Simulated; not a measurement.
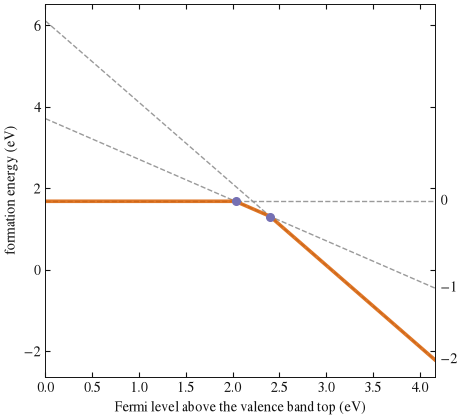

How it was computed, with an electronic-structure code: charge states of a point defect in a periodic supercell, each relaxed, energies over the elements' standard states with the Fermi level at the host's valence band top, point-charge and potential alignment terms added, no band filling term, levels over that top; plane waves with PAW datasets; energies extrapolated to zero smearing. Level: PBE with D3(BJ), allowed.

- host atoms in supercell: 32
- wave cutoff: 420 eV
- k mesh: 2×2×2
- occupations: Gaussian
- smearing width: 0.01 eV
- k shift: (0.5, 0.5, 0.5) (mesh steps)
- start displacement: 0.06 Å
- defect kind: interstitial
- removed element: none
- added element: O
- defect place: (0.4375, 0.5, 0.625) (fraction of the host cell vector)
- host gap: 4.161 eV
- static dielectric xx yy zz: (6.6, 6.6, 3.09)

Cell as given: a = 3.599 Å, b = 3.599 Å, c = 3.599 Å, α = 40.76°, β = 40.76°, γ = 40.76°; 2 atoms.

Figure. Formation energy of each charge state against the Fermi level for interstitial (added O) in BN. The thick line follows the lowest charge state; the axis spans the host's computed gap.

The stable charge changes at 2.03 eV (0/−1) and 2.40 eV (−1/−2) above the valence band top. Of the charges run, the lowest is 0 at the valence band top, −1 at mid-gap and −2 at the conduction band bottom, 4.16 eV higher. With the Fermi level at mid-gap the formation energy is 1.6 eV against the elements' standard states.

Keep in mind: charged cell in a neutralising background; coarse k mesh; potential alignment in doubt; random start near the defect, other minima possible; small supercell.

Wall time of the runs: PBE+D3(BJ) single point (32 atoms), 1.3 s on 4 threads of Intel Xeon Platinum 8259CL (Skylake/Cascade Lake); PBE+D3(BJ) relaxation (3 runs, 33 atoms), 57 to 82 s each on 4 threads of Intel Xeon Platinum 8488C (Sapphire Rapids). Launch command: `dft run input.yaml --threads 4 --pin off --max-ram 10240MiB --backend cpu --events-out ev --progress --plain --runs-dir out`. This isn't a like-for-like benchmark. The machines were shared, so the times are rough. The program was a development build.
